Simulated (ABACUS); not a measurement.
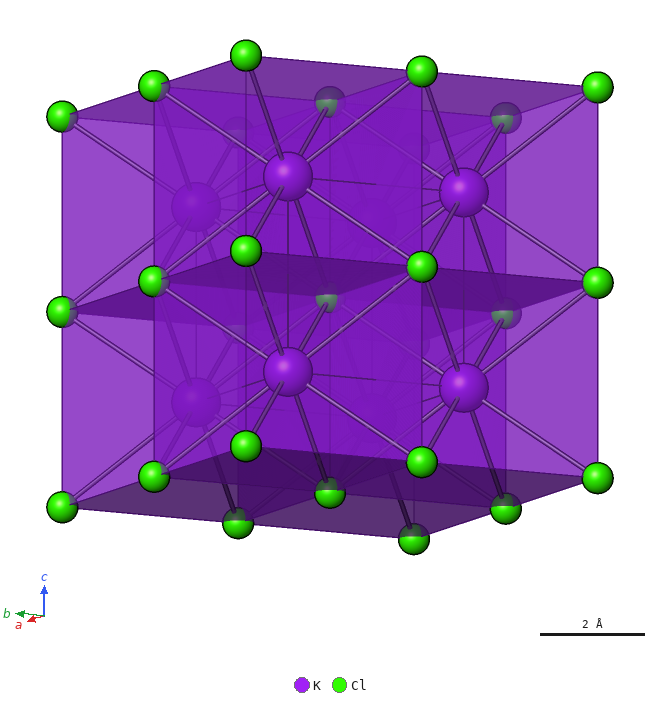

Figure 1. The input geometry (polyhedral view of the cell of the calculation, seen at an oblique angle; polyhedra are completed across the faces of the cell). An atom can appear more than once, as a periodic image.

## Electronic-structure run of KCl

KCl (Pm-3m, 2 atoms in the cell), computed with Kohn-Sham DFT of a periodic cell, LDA, PseudoDojo NC SR 0.4.1 LDA standard, no spin polarisation (ABACUS 3.10.1).

The structure derives from a Materials Project entry. It belongs to a series of runs on one base structure; here: bands on the converged density.

### Output
```
ABACUS v3.10.1

               Atomic-orbital Based Ab-initio Computation at UStc

 ------------------------------------------------------------------------------------

 READING GENERAL INFORMATION
                           global_out_dir = OUT.KCl/
                           global_in_card = INPUT
                               pseudo_dir = ./
                              orbital_dir =
                                    DSIZE = 4
                                    GSIZE = 1

 READING UNITCELL INFORMATION
                                    ntype = 2
                  lattice constant (Bohr) = 1.88973
              lattice constant (Angstrom) = 1

 READING ATOM TYPE 1
                               atom label = K
                      L=0, number of zeta = 1
                      L=1, number of zeta = 1
                      L=2, number of zeta = 1
             number of atom for this type = 1

 READING ATOM TYPE 2
                               atom label = Cl
                      L=0, number of zeta = 1
                      L=1, number of zeta = 1
                      L=2, number of zeta = 1
             number of atom for this type = 1

                        TOTAL ATOM NUMBER = 2
CARTESIAN COORDINATES ( UNIT =       1.889726124600 Bohr ).
    atom                   x                   y                   z     mag                  vx                  vy                  vz
tauc_K1            0.0000000000        0.0000000000        0.0000000000  0.0000        0.0000000000        0.0000000000        0.0000000000
tauc_Cl1            1.9195980000        1.9195980000        1.9195980000  0.0000        0.0000000000        0.0000000000        0.0000000000

                          Volume (Bohr^3) = 381.872
                             Volume (A^3) = 56.5875

 Lattice vectors: (Cartesian coordinate: in unit of a_0)
              +3.8392                  +0                  +0
                   +0             +3.8392                  +0
                   +0                  +0             +3.8392
 Reciprocal vectors: (Cartesian coordinate: in unit of 2 pi/a_0)
            +0.260471                  -0                  +0
                   -0           +0.260471                  -0
                   +0                  -0           +0.260471
 The esolver type has been set to : ksdft_pw

                PAO radial cut off (Bohr) = 7

 Read in pseudopotential file is K.upf
                     pseudopotential type = NC
          exchange-correlation functional = SLAPWNOGXNOGC
                 nonlocal core correction = 1
                        valence electrons = 9
                                     lmax = 2
                           number of zeta = 3
                     number of projectors = 6
                           L of projector = 0
                           L of projector = 0
                           L of projector = 1
                           L of projector = 1
                           L of projector = 2
                           L of projector = 2
 XC functional updated to : pz
          exchange-correlation functional = PZ
                PAO radial cut off (Bohr) = 7

 Read in pseudopotential file is Cl.upf
                     pseudopotential type = NC
          exchange-correlation functional = SLAPWNOGXNOGC
                 nonlocal core correction = 1
                        valence electrons = 7
                                     lmax = 2
                           number of zeta = 2
                     number of projectors = 6
                           L of projector = 0
                           L of projector = 0
                           L of projector = 1
                           L of projector = 1
                           L of projector = 2
                           L of projector = 2
 XC functional updated to : pz
          exchange-correlation functional = PZ
     initial pseudo atomic orbital number = 9

 SETUP THE ELECTRONS NUMBER
             electron number of element K = 9
       total electron number of element K = 9
            electron number of element Cl = 7
      total electron number of element Cl = 7
            AUTOSET number of electrons:  = 16
                           occupied bands = 8
                                   NBANDS = 18
                                   NLOCAL = 18

%%%%%%%%%%%%%%%%%%%%%%%%%%%%%%%%%%%%%%%%%%%%%%%%%%%%%%%%%%%%%%%%%%%%%%%%%%%%%%%%%%%%%%%%%%%%%%%%%%%%%%%%%%
 Warning: the number of valence electrons in pseudopotential > 1 for K: [Ar] 4s1
 Pseudopotentials with additional electrons can yield (more) accurate outcomes, but may be less efficient.
 If you're confident that your chosen pseudopotential is appropriate, you can safely ignore this warning.
%%%%%%%%%%%%%%%%%%%%%%%%%%%%%%%%%%%%%%%%%%%%%%%%%%%%%%%%%%%%%%%%%%%%%%%%%%%%%%%%%%%%%%%%%%%%%%%%%%%%%%%%%%

 SETUP THE PLANE WAVE BASIS
 energy cutoff for charge/potential (unit:Ry) = 292
            fft grid for charge/potential = [ 40, 40, 40 ]
                        fft grid division = [ 1, 1, 1 ]
        big fft grid for charge/potential = [ 40, 40, 40 ]
                                     nbxx = 64000
                                     nrxx = 64000

 SETUP PLANE WAVES FOR CHARGE/POTENTIAL
                    number of plane waves = 32231
                         number of sticks = 1225

 PARALLEL PW FOR CHARGE/POTENTIAL
     PROC   COLUMNS(POT)             PW
        1           1225          32231
 --------------- sum -------------------
        1           1225          32231
                            number of |g| = 327
                                  max |g| = 26.3918
                                  min |g| = 0

----------- Double Check Mixing Parameters Begin ------------
mixing_type: broyden
mixing_beta: 0.7
mixing_gg0: 1
mixing_gg0_min: 0.1
mixing_ndim: 8
----------- Double Check Mixing Parameters End ------------

 SETUP K-POINTS
                                    nspin = 1
                                   nkstot = 62
K-POINTS DIRECT COORDINATES
 KPOINTS    DIRECT_X    DIRECT_Y    DIRECT_Z  WEIGHT
       1  0.00000000  0.00000000  0.00000000  1.0000
       2  0.00000000  0.05000000  0.00000000  1.0000
       3  0.00000000  0.10000000  0.00000000  1.0000
       4  0.00000000  0.15000000  0.00000000  1.0000
       5  0.00000000  0.20000000  0.00000000  1.0000
       6  0.00000000  0.25000000  0.00000000  1.0000
       7  0.00000000  0.30000000  0.00000000  1.0000
       8  0.00000000  0.35000000  0.00000000  1.0000
       9  0.00000000  0.40000000  0.00000000  1.0000
      10  0.00000000  0.45000000  0.00000000  1.0000
      11  0.00000000  0.50000000  0.00000000  1.0000
      12  0.05000000  0.50000000  0.00000000  1.0000
      13  0.10000000  0.50000000  0.00000000  1.0000
      14  0.15000000  0.50000000  0.00000000  1.0000
      15  0.20000000  0.50000000  0.00000000  1.0000
      16  0.25000000  0.50000000  0.00000000  1.0000
      17  0.30000000  0.50000000  0.00000000  1.0000
      18  0.35000000  0.50000000  0.00000000  1.0000
      19  0.40000000  0.50000000  0.00000000  1.0000
      20  0.45000000  0.50000000  0.00000000  1.0000
      21  0.50000000  0.50000000  0.00000000  1.0000
      22  0.45000000  0.45000000  0.00000000  1.0000
      23  0.40000000  0.40000000  0.00000000  1.0000
      24  0.35000000  0.35000000  0.00000000  1.0000
      25  0.30000000  0.30000000  0.00000000  1.0000
      26  0.25000000  0.25000000  0.00000000  1.0000
      27  0.20000000  0.20000000  0.00000000  1.0000
      28  0.15000000  0.15000000  0.00000000  1.0000
      29  0.10000000  0.10000000  0.00000000  1.0000
      30  0.05000000  0.05000000  0.00000000  1.0000
[... 32 further k points ...]

           k-point number in this process = 16
       minimum distributed K point number = 15

[... K-POINTS CARTESIAN COORDINATES: 16 rows ...]

[... K-POINTS DIRECT COORDINATES: 16 rows ...]

 SETUP PLANE WAVES FOR WAVE FUNCTIONS
     energy cutoff for wavefunc (unit:Ry) = 73
              fft grid for wave functions = [ 40, 40, 40 ]
                    number of plane waves = 4729
                         number of sticks = 341

 PARALLEL PW FOR WAVE FUNCTIONS
     PROC   COLUMNS(POT)             PW
        1            341           4729
 --------------- sum -------------------
        1            341           4729

 SETUP NONLOCAL PSEUDOPOTENTIALS IN PLANE WAVE BASIS
 K non-local projectors:
 projector 1 L=0
 projector 2 L=0
 projector 3 L=1
 projector 4 L=1
 projector 5 L=2
 projector 6 L=2
 Cl non-local projectors:
 projector 1 L=0
 projector 2 L=0
 projector 3 L=1
 projector 4 L=1
 projector 5 L=2
 projector 6 L=2
      TOTAL NUMBER OF NONLOCAL PROJECTORS = 36

 Init Non-Local PseudoPotential table :
 Init Non-Local-Pseudopotential done.

                                     npwx = 4068

 Make real space PAO into reciprocal space.
       max mesh points in Pseudopotential = 701
     dq(describe PAO in reciprocal space) = 0.01
                                    max q = 1030

 number of pseudo atomic orbitals for K is 3
WARNING: norm of atomic wavefunction # 2 of atomic type K is 0.999998, renormalized
WARNING: norm of atomic wavefunction # 3 of atomic type K is 0.930208, renormalized

 number of pseudo atomic orbitals for Cl is 2
WARNING: norm of atomic wavefunction # 2 of atomic type Cl is 0.999911, renormalized

 -------------------------------------------
 NONSELF-CONSISTENT
 -------------------------------------------
                                 init_chg = file
 try to read charge from file
 Read in the charge density: OUT.KCl//KCl-CHARGE-DENSITY.restart

 PW ALGORITHM --------------- ION=   1  ELEC=   1--------------------------------
 k(1/62) Iter steps (avg)=16 threshold=1e-07
 k(2/62) Iter steps (avg)=26 threshold=1e-07
 k(3/62) Iter steps (avg)=23 threshold=1e-07
 k(4/62) Iter steps (avg)=20 threshold=1e-07
 k(5/62) Iter steps (avg)=21 threshold=1e-07
 k(6/62) Iter steps (avg)=18 threshold=1e-07
 k(7/62) Iter steps (avg)=17 threshold=1e-07
 k(8/62) Iter steps (avg)=14 threshold=1e-07
 k(9/62) Iter steps (avg)=14 threshold=1e-07
 k(10/62) Iter steps (avg)=15 threshold=1e-07
 k(11/62) Iter steps (avg)=16 threshold=1e-07
 k(12/62) Iter steps (avg)=12 threshold=1e-07
 k(13/62) Iter steps (avg)=14 threshold=1e-07
 k(14/62) Iter steps (avg)=15 threshold=1e-07
 k(15/62) Iter steps (avg)=17 threshold=1e-07
 k(16/62) Iter steps (avg)=21 threshold=1e-07
[... levels at 16 k points of this process ...]

 Density error is 0.00000000000
                          Error Threshold = 1.00000000000e-07
----------------------------------------------------------
     Energy           Rydberg                 eV
----------------------------------------------------------
 E_KohnSham     -92.9085275948       -1264.0853680793
 E_KS(sigma->0) -92.9085275948       -1264.0853680793
 E_Harris       -92.9085275948       -1264.0853680793
 E_band         -8.9944480569        -122.3757439382
 E_one_elec     -24.1837608721       -329.0369469298
 E_Hartree      17.4284440534        237.1261464006
 E_xc           -21.3853640950       -290.9628054964
 E_Ewald        -64.7678466811       -881.2117620537
 E_entropy(-TS) -0.0000000000        -0.0000000001
 E_descf        0.0000000000         0.0000000000
 E_exx          0.0000000000         0.0000000000
 E_Fermi        0.3859723268         5.2514229148
----------------------------------------------------------

 charge density convergence is achieved
 final etot is -1264.0853681 eV
 EFERMI = 5.2514229148 eV

 STATE ENERGY(eV) AND OCCUPATIONS    NSPIN == 1
 1/16 kpoint (Cartesian) = 0.0000 0.0000 0.0000 (3959 pws)
       1       -25.7916      0.0322581
       2       -10.5828      0.0322581
       3       -9.37018      0.0322581
       4       -9.37018      0.0322581
       5       -9.37018      0.0322581
       6        1.71208      0.0322581
       7        1.71208      0.0322581
       8        1.71208      0.0322581
       9        6.28431    3.44447e-11
      10        8.16295    1.65750e-27
      11        8.16295    1.65750e-27
      12        12.3390    8.84979e-64
      13        12.3390    8.84979e-64
      14        12.3390    8.84979e-64
      15        15.2047    1.13640e-88
      16        15.2047    1.13639e-88
      17        17.4464        0.00000
      18        17.4464        0.00000

 2/16 kpoint (Cartesian) = 0.0000 0.013024 0.0000 (3959 pws)
       1       -25.7911      0.0322581
       2       -10.5869      0.0322581
       3       -9.36938      0.0322581
       4       -9.36938      0.0322581
       5       -9.36728      0.0322581
       6        1.65654      0.0322581
       7        1.71186      0.0322581
       8        1.71186      0.0322581
       9        6.34951    9.34862e-12
      10        8.18357    1.09729e-27
      11        8.21597    5.73998e-28
      12        12.3271    1.12293e-63
      13        12.3271    1.12293e-63
      14        12.3509    6.96809e-64
      15        15.1001    9.21406e-88
      16        15.2309    6.72442e-89
      17        17.1729        0.00000
      18        17.1729        0.00000

 3/16 kpoint (Cartesian) = 0.0000 0.026047 0.0000 (3975 pws)
       1       -25.7896      0.0322581
       2       -10.5988      0.0322581
       3       -9.36705      0.0322581
       4       -9.36705      0.0322581
       5       -9.35869      0.0322581
       6        1.50311      0.0322581
       7        1.71123      0.0322581
       8        1.71123      0.0322581
       9        6.53329    2.36830e-13
      10        8.24512    3.20427e-28
      11        8.37015    2.62841e-29
      12        12.2945    2.15484e-63
      13        12.2945    2.15484e-63
      14        12.3862    3.44360e-64
      15        14.8128    2.88036e-85
      16        15.3013        0.00000
      17        16.6586        0.00000
      18        16.6586        0.00000

 4/16 kpoint (Cartesian) = 0.0000 0.039071 0.0000 (3996 pws)
       1       -25.7873      0.0322581
       2       -10.6175      0.0322581
       3       -9.36342      0.0322581
       4       -9.36342      0.0322581
       5       -9.34482      0.0322581
       6        1.28307      0.0322581
       7        1.71019      0.0322581
       8        1.71019      0.0322581
       9        6.80858    9.62403e-16
      10        8.34655    4.21416e-29
      11        8.61031    2.15646e-31
      12        12.2495    5.29870e-63
      13        12.2495    5.29870e-63
      14        12.4428    1.10951e-64
      15        14.4014    1.07916e-81
      16        15.3799        0.00000
      17        16.1157        0.00000
      18        16.1157        0.00000

 5/16 kpoint (Cartesian) = 0.0000 0.052094 0.0000 (3996 pws)
       1       -25.7844      0.0322581
       2       -10.6413      0.0322581
       3       -9.35884      0.0322581
       4       -9.35884      0.0322581
       5       -9.32652      0.0322581
       6        1.03116      0.0322581
       7        1.70878      0.0322581
       8        1.70878      0.0322581
       9        7.14762    1.09261e-18
      10        8.48585    2.59873e-30
      11        8.91018    5.35908e-34
      12        12.2029    1.34661e-62
      13        12.2029    1.34661e-62
      14        12.5175    2.49181e-65
      15        13.9229    1.54680e-77
      16        15.3726        0.00000
      17        15.5962        0.00000
      18        15.5962        0.00000

 6/16 kpoint (Cartesian) = 0.0000 0.065118 0.0000 (4012 pws)
       1       -25.7812      0.0322581
       2       -10.6681      0.0322581
       3       -9.35375      0.0322581
       4       -9.35375      0.0322581
       5       -9.30521      0.0322581
       6       0.776933      0.0322581
       7        1.70710      0.0322581
       8        1.70710      0.0322581
       9        7.52877    5.34359e-22
      10        8.65947    8.06683e-32
      11        9.23285    8.44019e-37
      12        12.1648    2.88137e-62
      13        12.1648    2.88137e-62
      14        12.6052    4.31453e-66
      15        13.4206    3.56611e-73
      16        15.1198    6.21152e-88
      17        15.1198    6.21151e-88
      18        15.1808    1.83258e-88

[... levels at 10 further k points ...]

 --------------------------------------------
 !FINAL_ETOT_IS -1264.085368079323 eV
 --------------------------------------------

 Output bands in file: OUT.KCl/BANDS_1.dat
```

This output came from the following input.

### The input
```
INPUT_PARAMETERS
suffix              KCl
calculation         nscf
basis_type          pw
pseudo_dir          ./
symmetry            -1
dft_functional      pz
ecutwfc             73.0
pseudo_rcut         7
nspin               1
nbands              18
ks_solver           dav
smearing_method     fd
smearing_sigma      0.00367493
scf_thr             1e-08
scf_nmax            100
mixing_type         broyden
mixing_beta         0.7
init_chg            file
pw_diag_thr         1e-07
out_band            1
kpar                4
```

### File STRU
```
ATOMIC_SPECIES
K 39.0983 K.upf
Cl 35.4500 Cl.upf

LATTICE_CONSTANT
1.8897261246

LATTICE_VECTORS
3.8391960000 0.0000000000 0.0000000000
0.0000000000 3.8391960000 0.0000000000
0.0000000000 0.0000000000 3.8391960000

ATOMIC_POSITIONS
Cartesian

K
0.0
1
0.0000000000 0.0000000000 0.0000000000 1 1 1

Cl
0.0
1
1.9195980000 1.9195980000 1.9195980000 1 1 1
```

### File KPT
```
K_POINTS
8
Line
0.00000000 0.00000000 0.00000000 10 // G
0.00000000 0.50000000 0.00000000 10 // X
0.50000000 0.50000000 0.00000000 10 // M
0.00000000 0.00000000 0.00000000 10 // G
0.50000000 0.50000000 0.50000000 10 // R
0.00000000 0.50000000 0.00000000 1 // X
0.50000000 0.50000000 0.00000000 10 // M
0.50000000 0.50000000 0.50000000 1 // R
```

Run as:
```bash
OMP_NUM_THREADS=1 mpirun -np 4 abacus > log
```

### Summary

| quantity | value |
| --- | --- |
| outcome | converged |
| space group (tolerance 0.01 Å) | Pm-3m (221) |
| electrons treated | 16 |
| Fermi energy | 5.251 eV |
| gap on the band path | 4.36 eV |
| hardware | 4 threads of Intel Xeon (Granite Rapids), 64 GiB of memory available, shared host |
| wall time | 4.9 s (CPU time 19 s) |
| peak memory | 0.36 GiB |
